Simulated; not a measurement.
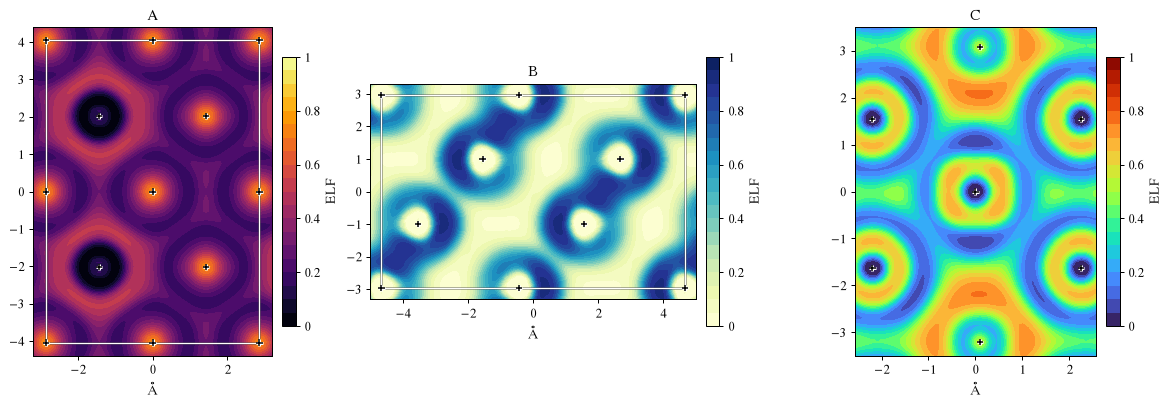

The electron localisation function of 3 systems, each on a plane through atoms (crosses mark nuclei in the plane).

Computed with Kohn-Sham DFT of a periodic cell, PBEsol, built-in PAW.

System 1: P, the (110) plane of the conventional cell. Space group R-3m; a cell that goes back to a database of computed crystals (as listed there, or changed since), not necessarily the ambient phase; not relaxed (largest force 0.4 eV/Å).

```
CELL_PARAMETERS angstrom
3.42829 0.00000 0.00000
-1.71414 2.96898 0.00000
0.00000 0.00000 9.32602
ATOMIC_POSITIONS crystal
P 0.66667 0.33333 0.10625
P 0.33333 0.66667 0.43959
P 0.00000 0.00000 0.77292
P 0.00000 0.00000 0.22708
P 0.66667 0.33333 0.56041
P 0.33333 0.66667 0.89375
```

System 2: Ti3Si, the (11̄0) plane of the conventional cell. Space group P1; a structure from a database of computed crystals, not necessarily the ambient phase; changed on purpose from its base cell (atoms moved at random by about 0.05 A); not relaxed (largest force 0.5 eV/Å); computed pressure about −5 GPa in this cell.

System 3: AlNi3, the (101) plane of the conventional cell. Space group Fm-3m; a cell that goes back to a database of computed crystals (as listed there, or changed since), not necessarily the ambient phase; computed pressure about −11 GPa in this cell; the program warned that a starting moment wasn't kept; spin-polarised, but the moments vanished.

```yaml
crystal:
  lattice:
    - [5.71368, 0.00000, 0.00000]
    - [0.00000, 5.71368, 0.00000]
    - [0.00000, 0.00000, 5.71368]
  atoms:
    - { symbol: Ni, position: [0.75000, 0.25000, 0.25000] }
    - { symbol: Ni, position: [0.25000, 0.75000, 0.25000] }
    - { symbol: Ni, position: [0.25000, 0.25000, 0.75000] }
    - { symbol: Ni, position: [0.75000, 0.75000, 0.75000] }
    - { symbol: Ni, position: [0.00000, 0.00000, 0.00000] }
    - { symbol: Ni, position: [0.50000, 0.50000, 0.00000] }
    - { symbol: Ni, position: [0.50000, 0.00000, 0.50000] }
    - { symbol: Ni, position: [0.00000, 0.50000, 0.50000] }
    - { symbol: Ni, position: [0.25000, 0.25000, 0.25000] }
    - { symbol: Ni, position: [0.75000, 0.75000, 0.25000] }
    - { symbol: Ni, position: [0.75000, 0.25000, 0.75000] }
    - { symbol: Ni, position: [0.25000, 0.75000, 0.75000] }
    - { symbol: Al, position: [0.50000, 0.00000, 0.00000] }
    - { symbol: Al, position: [0.00000, 0.50000, 0.00000] }
    - { symbol: Al, position: [0.00000, 0.00000, 0.50000] }
    - { symbol: Al, position: [0.50000, 0.50000, 0.50000] }
```

Match each panel to its system.

Answer. Panel A is system 3, AlNi3: the plane holds Ni and Al. Ni–Ni (2.47 Å): the ELF is about 0.25 at the midpoint: no localised pair shows between them. Panel B is system 1, P: the plane holds P. P–P (2.28 Å): the ELF peaks at about 0.90 between the atoms. Panel C is system 2, Ti3Si: the plane holds Ti and Si. Ti–Si (2.64 Å): the ELF peaks at about 0.65 in the valence shell of Si, 0.9 Å from its nucleus, and is about 0.30 at the midpoint.

Run times: 3 timed runs behind this (PBEsol single point; inputs of 2 to 4 atoms) took 3 to 19 s of wall time each, on one thread of Intel Xeon at 2.3 GHz. Launch command: `dft run input.yaml --threads 1 --pin off --max-ram 3584MiB --backend cpu --events-out ev --progress --plain --runs-dir out`. The hosts were shared, and the program was a development build.
